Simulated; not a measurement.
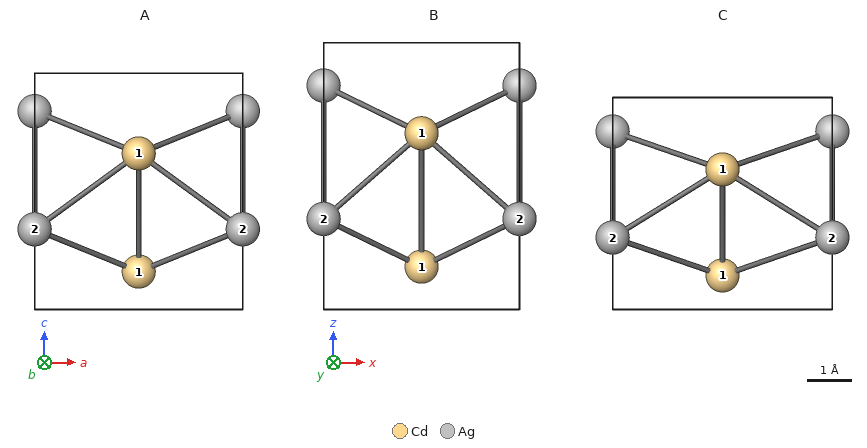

A scan of a crystal of CdAg (Amm2): the ratio of the cell's length along z to its lengths across, counted as 1 for the reference, is changed at fixed volume (a c/a path), with the atoms kept at their fractional coordinates. x, y and z are the Cartesian axes of the input. Style: ball-and-stick. Shown: the conventional cell (2 times the calculation's cell), repeated 1 × 2 × 1 with one cell outlined, along the b axis. Lengths and directions refer to the drawn axes.

These are results of DFT LDA, scalar-relativistic, plane waves, PAW, not measurements. Settings: plane-wave cutoff 420 eV; k-point mesh 12 × 20 × 20; occupations gaussian; smearing width 0.15 eV; no spin polarisation. Energies (free energies at the smearing named) are counted from the cell as listed in its source, which wasn't relaxed.

> Rank the frames from lowest to highest energy.

Lowest first: A (the relative ratio 1.00, 0.0 meV/atom), C (the relative ratio 0.85, 31.5 meV/atom), B (the relative ratio 1.20, 65.1 meV/atom). Over the whole scan: the lowest computed point lies at the relative ratio 1.00 (0.0 meV/atom). The unrelaxed reference is under a pressure of −7.2 GPa. The distortion keeps the space group Amm2. At the relative ratio 1.20 the cell of the drawing goes a 4.760 → 4.479 Å, b 2.951 → 2.777 Å, c 5.400 → 6.098 Å.

Run times: 5 of the runs behind this (LDA single point; inputs of 2 atoms) needed 19 to 24 s of wall time each (median 20 s), on one thread (processor not recorded). The program was a development build.
